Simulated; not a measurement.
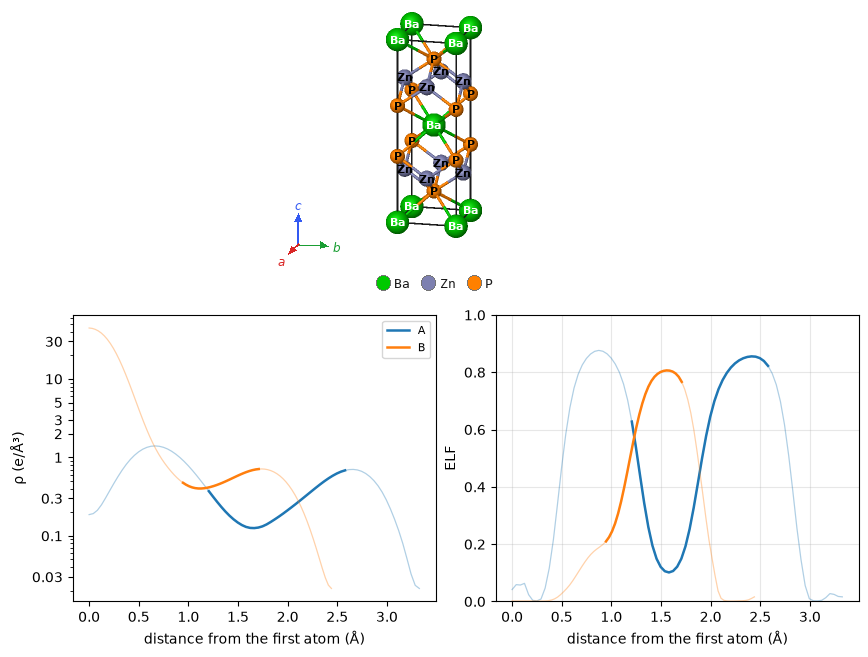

BaZn2P2. Valence electron density and electron localisation function along straight lines between neighbouring atoms. Thin, pale parts lie inside the atomic spheres. The structure is drawn too.

Space group I4/mmm; started from the measured structure prototype, which need not be the ambient phase; changed on purpose from its base cell (uniaxial z strain -5.2%); computed pressure about 3 GPa in this cell.

Computed with DFT, r2SCAN, plane waves, PAW.

Core electrons are frozen (PAW), and the valence fields are smoothed inside the atomic spheres.

Question: Which curve belongs to which contact (Ba–P and Zn–P)? The first atom named is at distance zero.

Answer: Curve A: Ba–P (3.33 Å): the density is about 0.13 e/Å³ at the midpoint; the ELF peaks at about 0.85 in the valence shell of P, 0.9 Å from its nucleus, and drops to about 0.10 between the two atoms: no localised pair shows between them. Curve B: Zn–P (2.44 Å): the density is about 0.42 e/Å³ at the midpoint; the ELF peaks at about 0.80 in the valence shell of P, 0.9 Å from its nucleus, and is about 0.55 at the midpoint.

Run time: the r2SCAN single point behind this (5 atoms in its input) took 15 s on 4 threads of Arm Neoverse V2, with a peak memory of 0.74 GiB. The command was `dft run input.yaml --threads 4 --pin off --max-ram 4608MiB --backend cpu --events-out ev --progress --plain --runs-dir out`. The host was shared, so the time is rough. The program was a development build.
